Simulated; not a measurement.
Input

```
crystal:
  lattice:
    - [4.1521, 0.0, 0.0]
    - [-2.07605, 3.5958240791, 0.0]
    - [0.0, 0.0, 5.6719]
  atoms:
    - { symbol: Te, position: [0.3333333333, 0.6666666667, 0.25] }
    - { symbol: Te, position: [0.6666666667, 0.3333333333, 0.75] }
    - { symbol: Pd, position: [0.0, 0.0, 0.0] }
    - { symbol: Pd, position: [0.0, 0.0, 0.5] }
basis:
  ecutwfc: 420
  fft_grid_basis: typed
kpoints:
  mp_grid: { grid: [9, 9, 6] }
hamiltonian:
  xc: pbe
  pseudopotentials: { kind: paw }
scf:
  occupations: { method: gaussian, width: 0.05 }
output:
  forces: true
  stress: true
  eigenvalues: true
  bader: true
  write_density: true
  volumetric_format: npy
  elf: true
```

Launched as:

```sh
dft run input.yaml --threads 1 --pin off --max-ram 3072MiB --backend cpu --events-out ev --progress --plain --runs-dir out
```

The picture shows the conventional cell (a = 4.15 Å, b = 4.15 Å, c = 5.67 Å, α = 90.00°, β = 90.00°, γ = 120.00°).

Space group P6_3/mmc; the calculation finds a residual pressure of about 4 GPa at this fixed cell.

Computed with an electronic-structure code, DFT PBE, scalar-relativistic, plane waves, PAW.

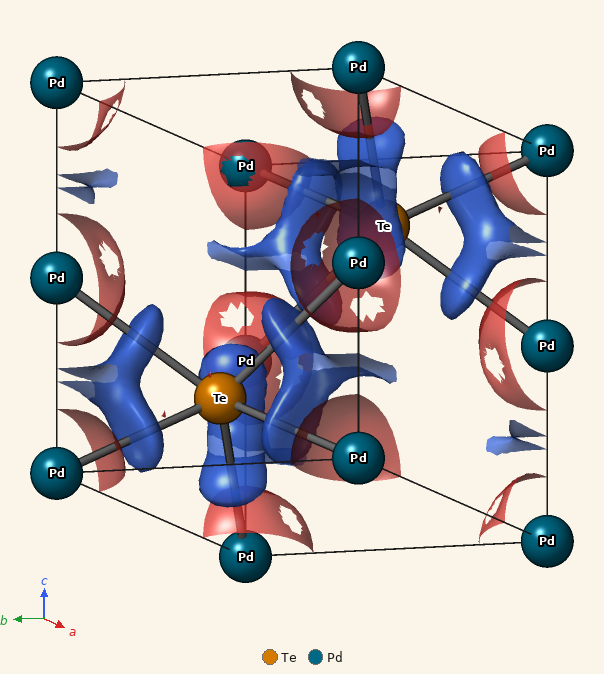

TePd. Density of the crystal less the sum of free-atom densities: blue surfaces at +0.04 and red ones at −0.04 e/Å³, in the conventional cell seen at an oblique angle (the regions close to the nuclei are left out). Cores are masked to 0.9 Å (Te) and 0.9 Å (Pd).

Core electrons are frozen (PAW), so the fields are smoothed inside the atomic spheres.

### What does the deformation density say about the bonding?

Pd–Te (2.79 Å): Δρ is +0.06 e/Å³ at the midpoint.
Pd–Pd (2.84 Å): Δρ is +0.04 e/Å³ at the midpoint.
Over the whole cell, outside the masked cores, the largest gain, 0.06 e/Å³, lies 1.4 Å from a palladium nucleus and 1.4 Å from a tellurium one, and the largest loss lies at the edge of the masked core of Pd.
The rearranged charge, half the integral of |Δρ|, is about 0.26 e an atom.
Bader charges: Te +0.19 and Pd −0.19 e.

The run behind this (4 atoms in its input) needed 25 s of wall time on one thread of Arm Neoverse V2, with a peak memory of 0.41 GiB. The host was shared, and the program was a development build.
